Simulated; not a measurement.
# Single-point calculation, with input and output: Ga2O3 (part 1 of 2)

System: Ga2O3 (10 atoms in the cell).
Method: DFT, HSE06, plane waves, PAW, no spin polarisation (unnamed code).

The structure derives from an entry of the Crystallography Open Database. The geometry comes from this level: r2SCAN. Figures and captions count atoms from 1; the log counts them from 0 in places.

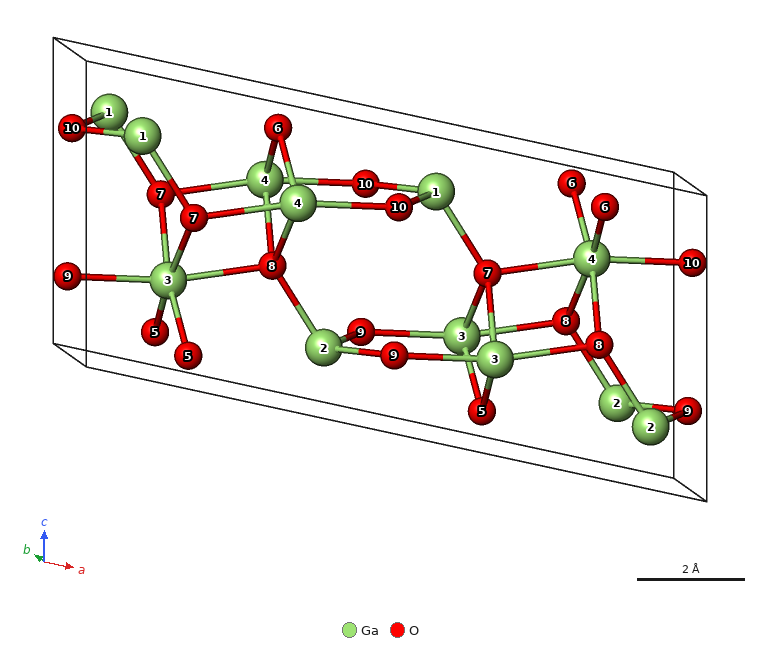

**Figure 1.** The structure (ball-and-stick view of the cell 2 times as large as that of the calculation, set on its symmetry axes, seen slightly off an axis; atoms are numbered from 1 in the order of the input). Near neighbours in the crystal (not all of them lie inside the picture): Ga has 4 O at 1.83 to 1.87 Å; Ga has 6 O at 1.94 to 2.08 Å; O has 3 Ga at 1.83 to 1.94 Å; O has 4 Ga at 1.87 to 2.08 Å.

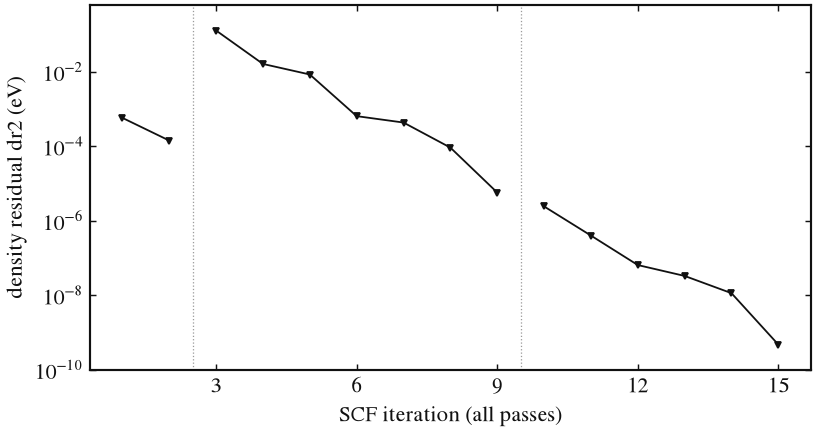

**Figure 2.** Convergence of the self-consistent field: density residual dr2 against the SCF iteration. The run starts with a semilocal functional; after that each stretch between dotted lines is one SCF of the hybrid functional between two exact rebuilds of the exchange operator by the outer loop. Early passes are stopped at a loose threshold. The passes take 2, 7 and 6 iterations.

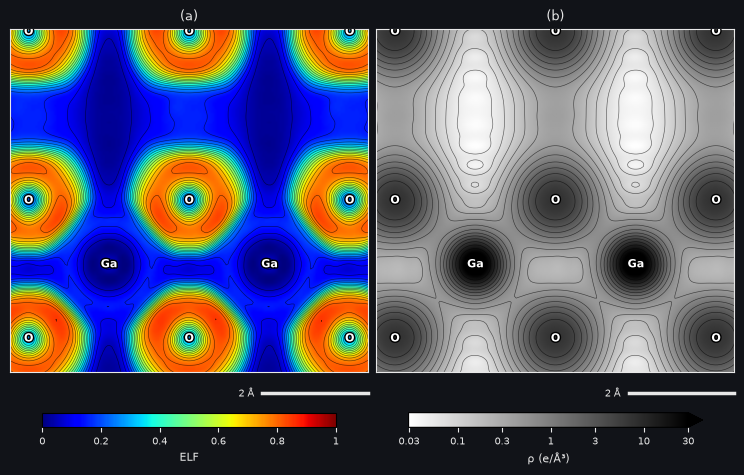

**Figure 3.** (a) ELF; (b) valence electron density on the (100) plane of the conventional cell. The plane passes through Ga and O nuclei. Ga–O (1.94 Å): ρ is about 0.67 e/Å³ halfway; the ELF is about 0.35 at the midpoint. Ga–O (2.08 Å): the density is about 0.49 e/Å³ at the midpoint; the ELF is about 0.25 at the midpoint. Away from the nuclei the density in this plane falls to 0.03 e/Å³ at its lowest. In a PAW calculation such maps are meaningful between the atoms, not at the nuclei.

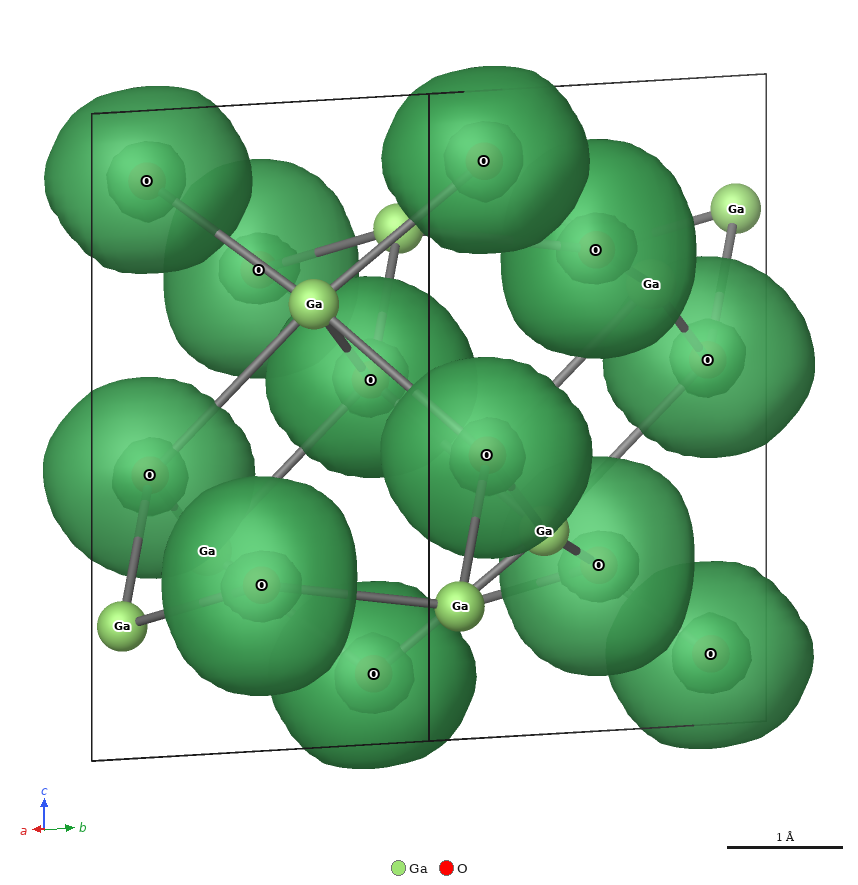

**Figure 4.** Isosurface of the ELF at 0.65 (green), seen along [110]. Core shells and regions of very low density are left out. Sticks mark near contacts. The outline is the cell set on symmetry axes. Values along some short contacts: Ga–O (1.83 Å): the ELF is about 0.40 at the midpoint. Ga–O (1.94 Å): the ELF is about 0.35 at the midpoint.

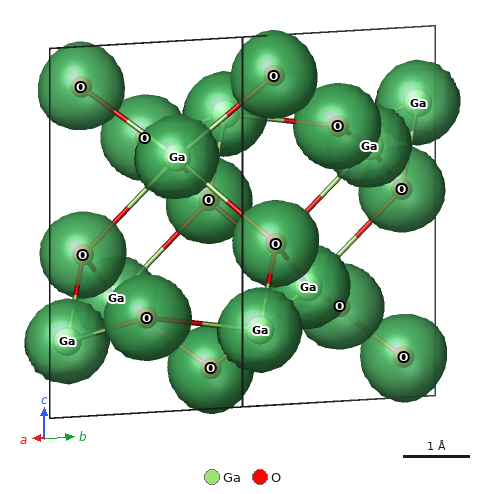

**Figure 5.** Isosurface of the valence charge density (pseudo) at 1.5 e/Å³ (green), seen along [110]. Sticks mark near contacts. The outline is the cell set on symmetry axes. At this value the density breaks into separate islands; it holds about 65 % of the electrons treated as valence (semicore included). It is pinched off along the Ga–O (1.83 Å), Ga–O (1.94 Å), Ga–O (2.01 Å) and Ga–O (2.08 Å) contacts. On the grid the lowest density along these lines, outside the cores, is 0.83 e/Å³ (Ga–O, 1.83 Å), 0.64 e/Å³ (Ga–O, 1.94 Å), 0.55 e/Å³ (Ga–O, 2.01 Å) and 0.47 e/Å³ (Ga–O, 2.08 Å).

The input and output of the run follow.

## Input
```yaml
crystal:
  lattice:
    - [6.1273162895, -1.5195702935, 0.0024226343]
    - [6.1273162895, 1.5195702935, 0.0024226343]
    - [-1.3883630842, 0.0, 5.6399861679]
  atoms:
    - { symbol: Ga, position: [0.0905077032, 0.0905077032, 0.7947690566] }
    - { symbol: Ga, position: [0.9094922968, 0.9094922968, 0.2052309434] }
    - { symbol: Ga, position: [0.6587425303, 0.6587425303, 0.3144411415] }
    - { symbol: Ga, position: [0.3412574697, 0.3412574697, 0.6855588585] }
    - { symbol: O, position: [0.1642078125, 0.1642078125, 0.1091294874] }
    - { symbol: O, position: [0.8357921875, 0.8357921875, 0.8908705126] }
    - { symbol: O, position: [0.1733453342, 0.1733453342, 0.5635363167] }
    - { symbol: O, position: [0.8266546658, 0.8266546658, 0.4364636833] }
    - { symbol: O, position: [0.4962966931, 0.4962966931, 0.2562516322] }
    - { symbol: O, position: [0.5037033069, 0.5037033069, 0.7437483678] }
kpoints:
  mp_grid: { grid: [6, 6, 4] }
  band_path:
    path:
      - [0.0, 0.0, 0.0]
      - [-0.2663044742, 0.2663044742, 0.0]
      - [-0.7336955258, -0.2663044742, 0.0]
      - [-0.5, -0.5, 0.0]
      - [-0.5, -0.5, 0.5]
      - [-0.7419048164, -0.2580951836, 0.5]
      - [-0.2580951836, 0.2580951836, 0.5]
      - [0.0, 0.0, 0.5]
      - [-0.5, 0.0, 0.5]
      - [-0.5483809633, -0.4516190367, 0.5]
    npoints: 1
hamiltonian:
  xc: hse06
scf:
  occupations: { method: fixed }
  n_extra_bands: 6
output:
  forces: true
  stress: true
  eigenvalues: true
  write_density: true
  write_potential: true
  elf: true
  volumetric_format: npy
```

Launched with:
```bash
dft run input.yaml --threads 8 --pin off --max-ram 20275MiB --backend cpu --events-out ev --progress --plain --runs-dir out
```

## Log
```
Warning: output.stress: scf.convergence.dr2_threshold = 1e-7 eV (the SCF's general default) is looser than the 1e-9 eV advised for a printed stress (1e-10 eV for each atom of the cell: 10). What an SCF threshold leaves in a stress goes as its square root, and in the free energy as the threshold itself, and one threshold admits the most on a small cell: of the crystals measured, under no hybrid functional and no lock of the moments, on runs that ended without the residual-converged pass, on stresses that held no estimate of that error, the worst erred by over 100 MPa in a component at 1e-7 eV an atom and by under 5 at 1e-10. Set scf.convergence.dr2_threshold to 1e-9 eV or tighter. The threshold is an SCF's pass mark: one that does not reach it within its budget of iterations ends unconverged, or closes short of it on a stop that the run arms, and scf.convergence.dr2_threshold's page says what that costs each kind of run
Warning: output.stress: scf.exx.energy_threshold = 1e-6 eV is looser than the 1e-7 eV advised for a stress under a hybrid functional (1e-8 eV for each atom of the cell: 10). Every SCF of the exchange loop can meet its threshold on dr2 while the loop round them stops early: no threshold on dr2 bounds what that leaves in the stress. Set scf.exx.energy_threshold to 1e-7 eV or tighter. The threshold is the loop's pass mark: a loop that does not reach it within its budget of cycles ends unconverged, and scf.exx.energy_threshold's page has the law
basis.fft_grid_basis auto: the FFT boxes are laid along the combinations [[1, -1, 0], [0, 1, 0], [0, 0, 1]] of the cell's own vectors, 3.039, 6.313 and 5.808 Å long. The dense box has 24×45×40 points. Along the cell's own vectors, as sized, it would have 45×45×40, 1.88 times as many. Of the 4 symmetry operations that the crystal satisfies within crystal.symmetry.tolerance (time reversal apart; of a slab, those that keep its plane) the dense box along the cell's own vectors carries 4, and the one as laid loses 2 of those. basis.fft_grid_basis: typed keeps the cell's own vectors: state it where this run's energies or levels are differenced outside the engine with another run's, or held beside a run that keeps those vectors. Those combinations have planes normal to reciprocal vector 3, as the cell's own vectors have. Each planar average written beside output.write_density, output.write_potential has a row for each plane of the box: 40. The volumetric files lie along those combinations, not along the cell's own vectors: a cube or XSF file states them, and fields.json those of NumPy files.
scf.n_extra_bands = 6 over 44 filled bands (N_el = 88.0): the run solves 50 bands
Engine: dft, aarch64-unknown-linux-gnu
Pseudopotentials: kind: paw
Pseudopotential: Ga, paw, valence charge 13, recommended cutoff 420 eV (normal), Ga.paw
Pseudopotential: O, paw, valence charge 6, recommended cutoff 420 eV (normal), O.paw
Functional definition: HSE06
  parameter a = 0.25
  parameter omega = 0.11/bohr
  exchange = pbe_x - a*pbe_x_sr(omega) + a*exact_x_sr(omega)
  correlation = pbe_c
davidson cushion auto → on  (no smearing: the cushion is to keep the highest requested band from converging to the state above it; pin scf.eigensolver.cushion to override)
Crystal: 10 atoms, lattice volume = 105.037 Å³
Basis set: ecut = 420 eV, 2041 PW (Γ), FFT grids on a1−a2, a2, a3, exchange–correlation on 48×90×80 points (8 copies of the dense FFT grid, shifted against one another)
Bands: 50, of which v1, the nominal top of the filled ones, is band 44 counted from 1 (43 counted from 0)
Symmetry: 4 space group operations
Space group: C2/m (ITA 12), of the structure as read, at distance tolerance 4.7e-5 Å
k-points: 47 of 144
Non-local potential: Ga, projectors of the file, l = 0: 2, l = 1: 2, l = 2: 3, l = 3: 1
Non-local potential: O, projectors of the file, l = 0: 2, l = 1: 2, l = 2: 1
PAW form: soft (Blöchl's): semilocal exchange-correlation on the pseudo side does not see the compensation charge
PAW frozen core: Ga, regenerated for the run's functional, and the local potential with it (the file was generated under x = pbe(κ = 0.804, μ = 0.2195149727645171), c = pbe(β = 0.06672455060314922))
PAW frozen core: O, regenerated for the run's functional, and the local potential with it (the file was generated under x = pbe(κ = 0.804, μ = 0.2195149727645171), c = pbe(β = 0.06672455060314922))
PAW one-centre angular grid: Ga, 590 points (default); XC on 64 Gauss nodes
PAW one-centre angular grid: O, 110 points (default); XC on 96 Gauss nodes
Initial density: superposition of atomic densities (neutral atoms: chi_scale 0, normalization atom), corrected by the library's trained network
Initial wavefunctions: pseudopotential atomic-orbital guess
Functional: x = pbe(κ = 0.804, μ = 0.2195149727645171), c = pbe(β = 0.06672455060314922), warm-up for x = pbe(κ = 0.804, μ = 0.2195149727645171) + 0.25 (exact − pbe) at short range (hse, ω = 0.20786987370883472 Å⁻¹), c = pbe(β = 0.06672455060314922); HSE06 as pw.x's `hse` composes it (authors' and Libxc's form: `xc: wpbeh`)
SCF iter   1: F=—  HF=-18540.027581 eV  |F-HF|=—  |Δ(HF+E_count)|=         —  Δρ=1.26e-3  dr2=5.74e-4  ethr=1.77e-3  ⟨swp⟩=6.3  Hψ=10582  notcnv=0
preconditioner: auto → none  [insulator: Δε(μ)=2.382 eV  Ē_g=16.435 eV  n_scr=34 (ndim 8)  ℏωp=34.0 eV  f_vac=0.015]
SCF iter   2: F=-18540.030256 eV  HF=-18540.029926 eV  |F-HF|=3.30e-4  |Δ(HF+E_count)|=   2.34e-3  Δρ=5.95e-4  dr2=1.41e-4  ethr=6.52e-7  ⟨swp⟩=6.2  Hψ=9892  notcnv=0  defer=89
SCF 1 stopped early in 2 iterations: F = -18540.030256 eV  dr2 = 1.41e-4
  greatest PAW one-centre occupation: 0.998 electrons in one spin orbital (limit 2), on the Ga atom at site 3 (counted from 0), in its partial waves of l = 2
Initial density: handed on by an earlier stage of this run
Initial wavefunctions: those handed on with the density
Functional: x = pbe(κ = 0.804, μ = 0.2195149727645171) + 0.25 (exact − pbe) at short range (hse, ω = 0.20786987370883472 Å⁻¹), c = pbe(β = 0.06672455060314922); HSE06 as pw.x's `hse` composes it (authors' and Libxc's form: `xc: wpbeh`)
Exchange kernel: α = 0.2500, screened, ω = 0.2079 Å⁻¹, Wigner–Seitz truncation, v(0) = 1045.4928 eV·Å³, q-mesh 6×6×4, nearest image of the exchange supercell L = 18.23 Å, pair-density grid 20×40×40, without the augmentation charges, whose exchange is taken in its separable form by FFT convolution over the k-point mesh (the finest that the files' search goes to), smooth part of the exact exchange by density-matrix convolution
Frozen-core exchange: fock
```

The HSE06 single point behind this (10 atoms in its input) took 2.2 min on 8 threads of Arm Neoverse V2, with a peak memory of 5.3 GiB. The host was shared, and the unnamed code was a development build.
